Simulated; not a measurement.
**Run report: HfH2, single-point calculation**

- system: HfH2 (3 atoms in the cell)
- method: DFT, PBE, plane waves, PAW, no spin polarisation

The structure was made by swapping elements on the sites of another compound; it need not be a known phase.

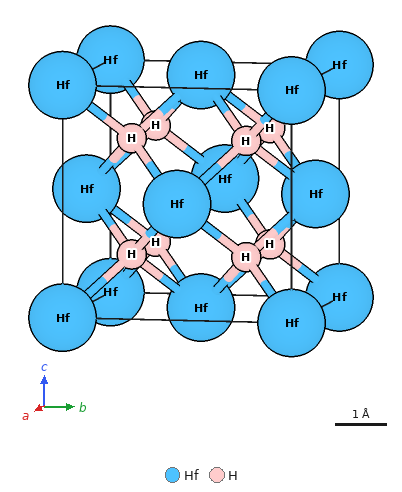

The input geometry (ball-and-stick view of the cell 4 times as large as that of the calculation, set on its symmetry axes, seen slightly off an axis). Near neighbours in the crystal (not all of them lie inside the picture): Hf has 8 H at 1.99 Å; H has 4 Hf at 1.99 Å.

### Input file
```yaml
crystal:
  lattice:
    - [0.0, 2.2940236721, 2.2940236721]
    - [2.2940236721, 0.0, 2.2940236721]
    - [2.2940236721, 2.2940236721, 0.0]
  atoms:
    - { symbol: Hf, position: [0.0, 0.0, 0.0] }
    - { symbol: H, position: [0.75, 0.75, 0.75] }
    - { symbol: H, position: [0.25, 0.25, 0.25] }
basis:
  ecutwfc: 420
kpoints:
  mp_grid: { grid: [16, 16, 16] }
hamiltonian:
  xc: pbe
scf:
  occupations: { method: gaussian, width: 0.1 }
  convergence: { dr2_threshold: 1.0e-11 }
output:
  forces: true
  eigenvalues: true
  stress: true
```

Machine: 1 thread of an x86-64 CPU, shared host.

Command:
```bash
dft run input.yaml --threads 1 --pin off --max-ram 1331MiB --backend cpu --events-out ev --progress --plain --runs-dir out
```

### What the program printed
```
Engine: dft, x86_64-unknown-linux-gnu
Pseudopotentials: kind: paw
Pseudopotential: Hf, paw, valence charge 26, recommended cutoff 420 eV (normal), Hf.paw
Pseudopotential: H, paw, valence charge 1, recommended cutoff 420 eV (normal), H.paw
Functional definition: PBE
  parameter kappa = 0.804
  parameter beta = 0.06672455060314922
  exchange = pbe_x(kappa = kappa, mu = beta*pi^2/3)
  correlation = pbe_c(beta = beta)
Crystal: 3 atoms, lattice volume = 24.145 Å³
Basis set: ecut = 420 eV, 459 PW (Γ), exchange–correlation on 48×48×48 points (8 copies of the dense FFT grid, shifted against one another)
Bands: 18, of which v1, the nominal top of the filled ones, is band 14 counted from 1 (13 counted from 0)
Symmetry: 48 space group operations
Space group: Fm-3m (ITA 225), of the structure as read, at distance tolerance 2.9e-5 Å
k-points: 145 of 4096
Non-local potential: Hf, projectors of the file, l = 0: 3, l = 1: 2, l = 2: 2, l = 3: 3
Non-local potential: H, projectors of the file, l = 0: 2, l = 1: 1
PAW form: soft (Blöchl's): semilocal exchange-correlation on the pseudo side does not see the compensation charge
PAW one-centre angular grid: Hf, 590 points (default); XC on 64 Gauss nodes
PAW one-centre angular grid: H, 110 points (default); XC on 64 Gauss nodes
Initial density: superposition of atomic densities (neutral atoms: chi_scale 0, normalization atom), corrected by the library's trained network
Initial wavefunctions: pseudopotential atomic-orbital guess
Functional: x = pbe(κ = 0.804, μ = 0.2195149727645171), c = pbe(β = 0.06672455060314922)
SCF iter   1: F=—  HF=-15754.387072 eV  |F-HF|=—  |Δ(HF+E_count)|=         —  Δρ=1.35e-3  dr2=3.00e-4  ethr=1.77e-3  ⟨swp⟩=4.9  Hψ=10911  notcnv=0
preconditioner: auto → Kerker (q_TF=auto, 2.796 Å⁻¹)  [metal: Δε(μ)=0.017 eV  Ē_g=18.918 eV  σ=0.100 eV  W_gap=0.09  n_scr=14 (ndim 8)  ℏωp=38.5 eV  f_vac=0.000  D(μ)=1.30/eV (n_scr^D=14)]
SCF iter   2: F=—  HF=-15754.387645 eV  |F-HF|=—  |Δ(HF+E_count)|=   5.73e-4  Δρ=8.15e-4  dr2=1.31e-4  ethr=1.07e-6  ⟨swp⟩=2.2  Hψ=5846  notcnv=0
SCF iter   3: F=—  HF=-15754.387844 eV  |F-HF|=—  |Δ(HF+E_count)|=   1.99e-4  Δρ=4.50e-4  dr2=4.63e-5  ethr=4.69e-7  ⟨swp⟩=2.2  Hψ=4418  notcnv=0
SCF iter   4: F=—  HF=-15754.387849 eV  |F-HF|=—  |Δ(HF+E_count)|=   4.51e-6  Δρ=1.49e-4  dr2=3.77e-6  ethr=1.66e-7  ⟨swp⟩=2.0  Hψ=4594  notcnv=0
SCF iter   5: F=—  HF=-15754.387854 eV  |F-HF|=—  |Δ(HF+E_count)|=   5.27e-6  Δρ=4.74e-5  dr2=6.05e-7  ethr=1.35e-8  ⟨swp⟩=2.6  Hψ=4827  notcnv=0
SCF iter   6: F=—  HF=-15754.387855 eV  |F-HF|=—  |Δ(HF+E_count)|=   1.23e-6  Δρ=1.23e-5  dr2=4.29e-8  ethr=2.16e-9  ⟨swp⟩=2.0  Hψ=4663  notcnv=0
SCF iter   7: F=—  HF=-15754.387855 eV  |F-HF|=—  |Δ(HF+E_count)|=   6.45e-8  Δρ=3.13e-6  dr2=1.74e-9  ethr=1.53e-10  ⟨swp⟩=2.2  Hψ=4768  notcnv=0
SCF iter   8: F=—  HF=-15754.387855 eV  |F-HF|=—  |Δ(HF+E_count)|=   1.63e-8  Δρ=7.52e-7  dr2=3.82e-11  ethr=6.21e-12  ⟨swp⟩=3.0  Hψ=5658  notcnv=0
SCF iter   9: F=—  HF=-15754.387855 eV  |F-HF|=—  |Δ(HF+E_count)|=  3.38e-10  Δρ=9.06e-8  dr2=9.52e-13  ethr=1.00e-12  ⟨swp⟩=7.0  Hψ=14220  notcnv=0
SCF iter  10: F=-15754.387855 eV  HF=-15754.387855 eV  |F-HF|=7.28e-12  |Δ(HF+E_count)|=  7.28e-12  Δρ=1.93e-8  dr2=4.66e-14  ethr=1.00e-12  ⟨swp⟩=5.8  Hψ=11726  notcnv=0
SCF 1 converged in 10 iterations: F = -15754.387855 eV  dr2 = 4.66e-14
  greatest PAW one-centre occupation: 0.998 electrons in one spin orbital (limit 2), on the Hf atom at site 0 (counted from 0), in its partial waves of l = 0
```

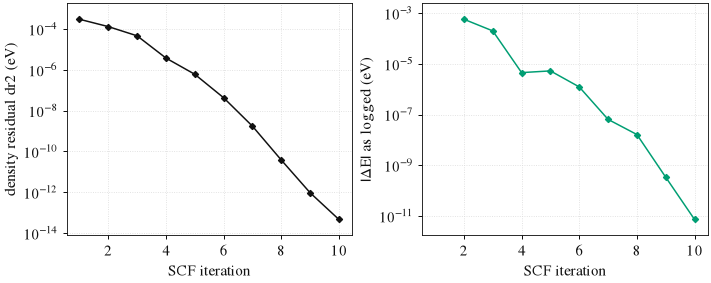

Convergence of the self-consistent field: density residual dr2 and size of the energy change against the SCF iteration. The residual falls at every step.

```
SCF converged after 10 iterations
Free energy (F): -15754.387855 eV
Harris-Foulkes:  -15754.387855 eV  (|F-HF|=7.28e-12)
Internal energy: -15754.381349 eV  (E = F + TS)
E sigma→0 (E₀):  -15754.384602 eV
Entropy (-TS):   -0.006506 eV (-2.169 meV/atom)
Fermi energy:    20.138391 eV
--- Per-component energies (eV) ---
  E_band       = 49.491414
  E_kinetic    = 457.615218
  E_local      = -5122.547830  (includes V_loc(G=0)·N_el)
  E_nonlocal   = -1241.103454
  E_hartree    = 2413.609367
  E_xc         = -320.697193
  E_vxc        = -293.279662  (∫ρ·V_xc dr)
  E_paw        = -6928.865669  (= ΣΔE_a)
  E_vpaw       = 1421.591148  (= ΣTr[D̂ρ^β])
  E_aug_tail   = -0.002729  (compensation charges beyond the density's cutoff)
  E_ewald      = -5012.389061
  E_smearing   = -0.006506  (= −TS)
  E_closure    = 0.000000  (closes the sum)
  Σ components = -15754.387855   (vs F -15754.387855, Δ=0.00e0)
--- Forces (eV/Å), atoms counted from 1 ---
  atom   1  Hf    -0.00000000     0.00000000     0.00000000
  atom   2  H     -0.00000000    -0.00000000    -0.00000000
  atom   3  H      0.00000000    -0.00000000    -0.00000000
  max |Σ_I F_I| component: 2.89e-19 eV/Å
--- Stress (GPa, compression-positive) ---
       15.656774      -0.000000       0.000000
       -0.000000      15.656774      -0.000000
        0.000000      -0.000000      15.656774
  P = ⅓ Tr σ = 15.6568 GPa (156.568 kbar)
--- Band table (eV; the first three rows and the last of 145) ---
  k-point 0: bands = ["-42.1844", "-10.6155", "-10.6155", "-10.6155", "7.7360", "7.8908", "7.8908", "7.8908", "7.9437", "7.9437", "7.9437", "8.3165", "18.6485", "19.7518", "19.7518", "19.7518", "23.1105", "23.1105"]
  k-point 1: bands = ["-42.1825", "-10.6473", "-10.6193", "-10.6193", "7.7393", "7.8863", "7.8922", "7.8922", "7.9412", "7.9412", "7.9438", "8.4405", "17.7756", "19.8166", "19.8166", "20.7600", "23.0347", "23.0347"]
  k-point 2: bands = ["-42.1770", "-10.7366", "-10.6299", "-10.6299", "7.7491", "7.8798", "7.8960", "7.8960", "7.9343", "7.9343", "7.9440", "8.7911", "16.6856", "19.9859", "19.9859", "22.2465", "22.8683", "22.8683"]
  k-point 144: bands = ["-42.1170", "-11.1286", "-11.1286", "-10.8814", "7.8870", "7.8870", "7.8893", "7.9004", "7.9023", "7.9023", "7.9233", "13.5570", "13.5570", "17.2018", "20.8554", "25.3427", "26.4759", "26.4759"]
```

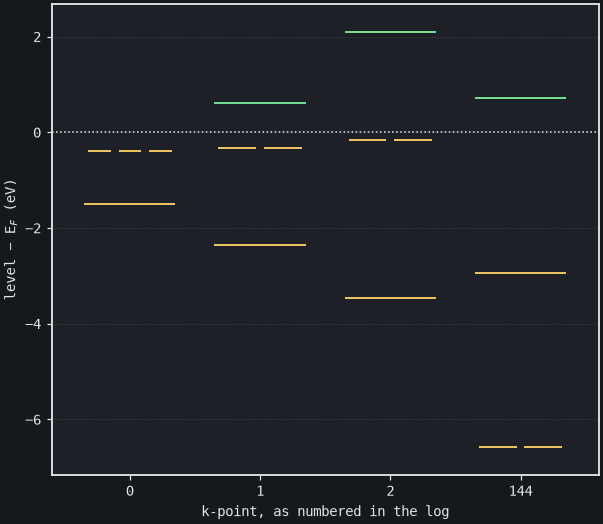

Kohn–Sham levels near the Fermi level (dotted) at the few k-points that the log prints; levels within 0.02 eV of each other stand side by side. The system is metallic on the full mesh.

### Results in brief

```tsv
quantity	value
outcome	converged
space group (tolerance 0.01 Å)	Fm-3m (225)
electrons treated	28
free energy	−15754.3879 eV
Fermi energy	20.138 eV
gap on the k-point mesh	none (metallic)
pressure	15.66 GPa
largest force (length of the vector)	under 0.001 eV/Å
wall time	3.8 s
peak memory	0.48 GiB
```

Settings chosen away from the usual ones: scf.convergence.dr2_threshold set to 1e-11. Spin–orbit coupling is left out, which matters for Hf. The cell is under a pressure of 15.7 GPa at this level, so it is not at its equilibrium volume.
